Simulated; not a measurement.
Band-structure calculation of HgBr

HgBr (I4/mmm, 4 atoms in the cell), computed with DFT, r2SCAN, plane waves, PAW, no spin polarisation.

The structure derives from an entry of the Crystallography Open Database. The geometry comes from this level: r2scan-rvv10.

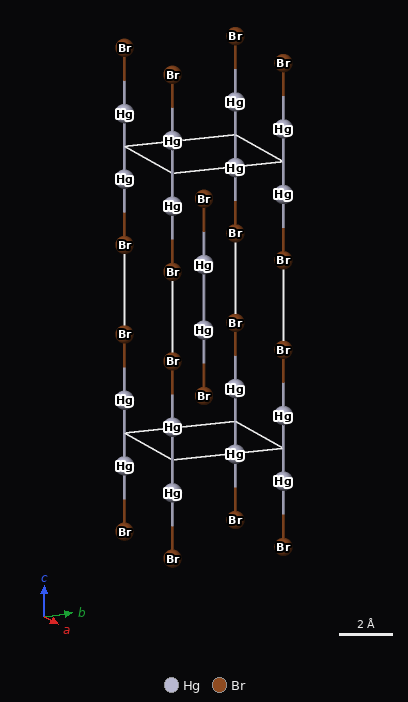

**Figure 1.** The input geometry (ball-and-stick view of the cell 2 times as large as that of the calculation, set on its symmetry axes, seen slightly off an axis).

## Input file
```yaml
crystal:
  lattice:
    - [-2.3028697699, 2.3028697699, 5.6304532284]
    - [2.3028697699, -2.3028697699, 5.6304532284]
    - [2.3028697699, 2.3028697699, -5.6304532284]
  atoms:
    - { symbol: Hg, position: [0.1144593971, 0.1144593971, 0.0] }
    - { symbol: Hg, position: [0.8855406029, 0.8855406029, 0.0] }
    - { symbol: Br, position: [0.3440044583, 0.3440044583, 0.0] }
    - { symbol: Br, position: [0.6559955417, 0.6559955417, 0.0] }
kpoints:
  mp_grid: { grid: [8, 8, 8] }
  band_path:
    path:
      - [0.0, 0.0, 0.0]
      - [0.0, 0.0, 0.5]
      - [0.25, 0.25, 0.25]
      - [0.0, 0.5, 0.0]
      - [0.5, 0.5, -0.5]
      - [0.291820773, 0.708179227, -0.291820773]
      - [-0.291820773, 0.291820773, 0.291820773]
      - [-0.083641546, 0.083641546, 0.5]
      - [0.5, 0.5, -0.083641546]
      - [-0.210938, 0.210938, 0.210938]
      - [0.3125, 0.3125, -0.3125]
      - [0.35, 0.35, -0.35]
    npoints: 1
hamiltonian:
  xc: r2scan
scf:
  occupations: { method: fixed }
  n_extra_bands: 5
output:
  forces: true
  stress: true
  eigenvalues: true
```

Command:
```bash
dft run input.yaml --threads 4 --pin off --max-ram 7372MiB --backend cpu --events-out ev --progress --plain --runs-dir out
```

## What the program printed
```
scf.n_extra_bands = 5 over 27 filled bands (N_el = 54.0): the run solves 32 bands
Engine: dft, aarch64-unknown-linux-gnu
Pseudopotentials: kind: paw
Pseudopotential: Hg, paw, valence charge 20, recommended cutoff 500 eV (meta_gga), Hg.paw
Pseudopotential: Br, paw, valence charge 7, recommended cutoff 500 eV (meta_gga), Br.paw
Functional definition: r2SCAN
  parameter k0 = 0.174
  parameter k1 = 0.065
  parameter a1 = 4.9479
  exchange = r2scan_x(k0 = k0, k1 = k1, a1 = a1)
  correlation = r2scan_c
Crystal: 4 atoms, lattice volume = 119.438 Å³
Basis set: ecut = 500 eV, 3049 PW (Γ), exchange–correlation on 192×192×192 points (64 copies of the dense FFT grid, shifted against one another)
Bands: 32, of which v1, the nominal top of the filled ones, is band 27 counted from 1 (26 counted from 0)
Symmetry: 16 space group operations
Space group: I4/mmm (ITA 139), of the structure as read, at distance tolerance 4.9e-5 Å
k-points: 59 of 512
Non-local potential: Hg, projectors of the file, l = 0: 3, l = 1: 2, l = 2: 2, l = 3: 1
Non-local potential: Br, projectors of the file, l = 0: 2, l = 1: 2, l = 2: 2
PAW form: soft (Blöchl's): semilocal exchange-correlation on the pseudo side does not see the compensation charge
PAW frozen core: Hg, regenerated for the run's functional (the file was generated under x = pbe(κ = 0.804, μ = 0.2195149727645171), c = pbe(β = 0.06672455060314922))
PAW frozen core: Br, regenerated for the run's functional (the file was generated under x = pbe(κ = 0.804, μ = 0.2195149727645171), c = pbe(β = 0.06672455060314922))
PAW one-centre angular grid: Hg, 590 points (default); XC on 160 Gauss nodes
PAW one-centre angular grid: Br, 302 points (default); XC on 160 Gauss nodes
Initial density: superposition of atomic densities (neutral atoms: chi_scale 0, normalization atom), corrected by the library's trained network
Initial wavefunctions: pseudopotential atomic-orbital guess
Functional: x = r2scan, c = r2scan; τ floored in thin density (d = 2e-4 eV/Å³)
SCF iter   1: F=—  HF=-33243.400770 eV  |F-HF|=—  |Δ(HF+E_count)|=         —  Δρ=6.37e-3  dr2=3.70e-2  dr2_τ=3.79e-2  ethr=1.77e-3  ⟨swp⟩=5.0  Hψ=6630  notcnv=0  defer=167
preconditioner: auto → Resta (q_TF=auto, 2.390 Å⁻¹)  ε∞=4.6  [insulator: Δε(μ)=2.283 eV  Ē_g=10.990 eV  n_scr=32 (ndim 8)  ℏωp=20.9 eV  f_vac=0.078  ε∞_Penn≈4.6]
SCF iter   2: F=—  HF=-33243.406602 eV  |F-HF|=—  |Δ(HF+E_count)|=   5.83e-3  Δρ=3.02e-3  dr2=6.79e-3  dr2_τ=1.35e-3  ethr=6.86e-5  ⟨swp⟩=3.0  Hψ=3667  notcnv=0  defer=173
SCF iter   3: F=—  HF=-33243.407024 eV  |F-HF|=—  |Δ(HF+E_count)|=   4.22e-4  Δρ=7.52e-4  dr2=5.52e-4  dr2_τ=3.51e-5  ethr=1.26e-5  ⟨swp⟩=3.0  Hψ=3073  notcnv=0  defer=173
SCF iter   4: F=—  HF=-33243.407145 eV  |F-HF|=—  |Δ(HF+E_count)|=   1.21e-4  Δρ=1.34e-4  dr2=1.59e-5  dr2_τ=2.91e-6  ethr=1.02e-6  ⟨swp⟩=2.2  Hψ=3003  notcnv=0  defer=173
SCF iter   5: F=—  HF=-33243.407240 eV  |F-HF|=—  |Δ(HF+E_count)|=   9.46e-5  Δρ=2.99e-5  dr2=1.09e-6  dr2_τ=1.02e-7  ethr=2.94e-8  ⟨swp⟩=2.0  Hψ=2726  notcnv=0  defer=103
SCF iter   6: F=-33243.407240 eV  HF=-33243.407240 eV  |F-HF|=2.39e-8  |Δ(HF+E_count)|=   8.76e-7  Δρ=5.32e-6  dr2=5.07e-8  dr2_τ=5.62e-9  ethr=1.85e-10  ⟨swp⟩=11.8  Hψ=11136  notcnv=0
SCF 1 converged in 6 iterations: F = -33243.407240 eV  dr2 = 5.07e-8
  greatest PAW one-centre occupation: 1.001 electrons in one spin orbital (limit 2), on the Hg atom at site 1 (counted from 0), in its partial waves of l = 0
```

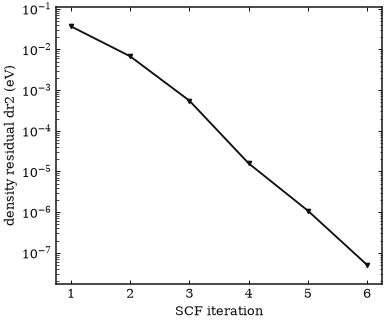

**Figure 2.** Convergence of the self-consistent field: density residual dr2 against the SCF iteration. The residual falls at every step.

```
NSCF: frozen V_eff on 12 k-points
SCF converged after 6 iterations
Free energy (F): -33243.407240 eV
Harris-Foulkes:  -33243.407240 eV  (|F-HF|=2.39e-8)
Internal energy: -33243.407240 eV  (E = F + TS)
E sigma→0 (E₀):  -33243.407240 eV
Fermi energy:    5.836651 eV
--- Per-component energies (eV) ---
  E_band       = -1110.569917
  E_kinetic    = 1474.981417
  E_local      = -7538.759912  (includes V_loc(G=0)·N_el)
  E_nonlocal   = 289.806478
  E_hartree    = 3181.223177
  E_xc         = -916.172924
  E_vxc        = -806.068724  (∫ρ·V_xc dr)
  E_paw        = -24484.676995  (= ΣΔE_a)
  E_vpaw       = -944.380897  (= ΣTr[D̂ρ^β])
  E_aug_tail   = 0.000777  (compensation charges beyond the density's cutoff)
  E_vtau       = 51.400498  (kinetic-family band-sum trace: ∫τ·v_τ [+ j·A + Jᵃ·Aᵃ] dr)
  E_ewald      = -5249.195015
  E_core_change = -0.614243  (= ΣΔE_core)
  E_smearing   = -0.000000  (= −TS)
  E_closure    = 0.000000  (closes the sum)
  Σ components = -33243.407240   (vs F -33243.407240, Δ=0.00e0)
--- Forces (eV/Å), atoms counted from 1 ---
  atom   1  Hg     0.00000000    -0.00000000     0.00181104
  atom   2  Hg     0.00000000    -0.00000000    -0.00181104
  atom   3  Br     0.00000000    -0.00000000    -0.00847651
  atom   4  Br     0.00000000     0.00000000     0.00847651
  max |Σ_I F_I| component: 2.88e-17 eV/Å
--- Stress (GPa, compression-positive) ---
        1.081396       0.000000       0.000000
        0.000000       1.081396       0.000000
       -0.000000      -0.000000       0.970418
  P = ⅓ Tr σ = 1.0444 GPa (10.444 kbar)
--- Band table (eV; the first three rows and the last of 59) ---
  k-point 0: bands = ["-109.8995", "-109.8912", "-57.9222", "-57.7613", "-57.7043", "-57.7043", "-57.6898", "-57.6898", "-8.9048", "-8.3033", "-1.4365", "-0.2974", "-0.2974", "0.2716", "0.3129", "0.4382", "0.5462", "0.5863", "0.5863", "0.9505", "2.7719", "2.9730", "2.9862", "4.0018", "4.0018", "4.5004", "4.5004", "9.1326", "12.2180", "12.2180", "13.2209", "13.2563"]
  k-point 1: bands = ["-109.8995", "-109.8912", "-57.9222", "-57.7613", "-57.7043", "-57.7043", "-57.6898", "-57.6898", "-8.8599", "-8.3196", "-1.4296", "-0.3320", "-0.3018", "0.2717", "0.2869", "0.4323", "0.4502", "0.5889", "0.6735", "0.9073", "2.4295", "2.7345", "2.9976", "3.9077", "4.4490", "4.5538", "5.1140", "9.2420", "11.0374", "11.7030", "13.3925", "13.6995"]
  k-point 2: bands = ["-109.8995", "-109.8912", "-57.9221", "-57.7614", "-57.7043", "-57.7043", "-57.6898", "-57.6898", "-8.7547", "-8.3648", "-1.4158", "-0.4099", "-0.3113", "0.2276", "0.3289", "0.4026", "0.4277", "0.5903", "0.7542", "0.8466", "2.0485", "2.6290", "3.2797", "3.6801", "4.2967", "5.1639", "5.2084", "9.4753", "10.7609", "11.1707", "12.8718", "13.2754"]
  k-point 58: bands = ["-109.8995", "-109.8912", "-57.9221", "-57.7614", "-57.7043", "-57.7043", "-57.6898", "-57.6898", "-8.7223", "-8.4864", "-1.4087", "-0.4085", "-0.4085", "0.2230", "0.3570", "0.4010", "0.4882", "0.5005", "0.8344", "0.8344", "1.8138", "3.4128", "3.5326", "3.5326", "4.7544", "4.7544", "5.1701", "8.4968", "11.6083", "12.7103", "13.6350", "13.6350"]
```

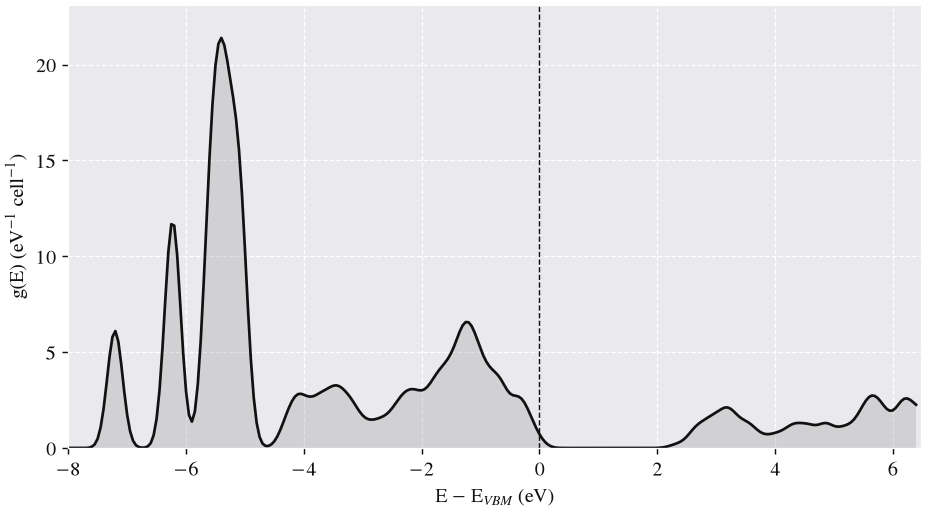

**Figure 3.** Density of states (the curve is built from the levels of the k mesh with Gaussians 0.3 eV wide, which also blur the band edges), with energies from the valence-band top. There is a gap of 2.31 eV on the k-point mesh. Small ripples come from the finite k-point mesh.

## Summary

| quantity | value |
| --- | --- |
| outcome | converged |
| space group (tolerance 0.01 Å) | I4/mmm (139) |
| electrons treated | 54 |
| free energy | −33243.4072 eV |
| Fermi energy | 5.837 eV |
| gap on the k-point mesh | 2.31 eV |
| pressure | 1.04 GPa |
| largest force (length of the vector) | 0.008 eV/Å |
| hardware | 4 threads of Arm Neoverse N1, 60 GiB of memory available, shared host |
| wall time | 16 s (CPU time 60 s) |
| peak memory | 1 GiB |

Spin–orbit coupling is left out, which matters for Hg.
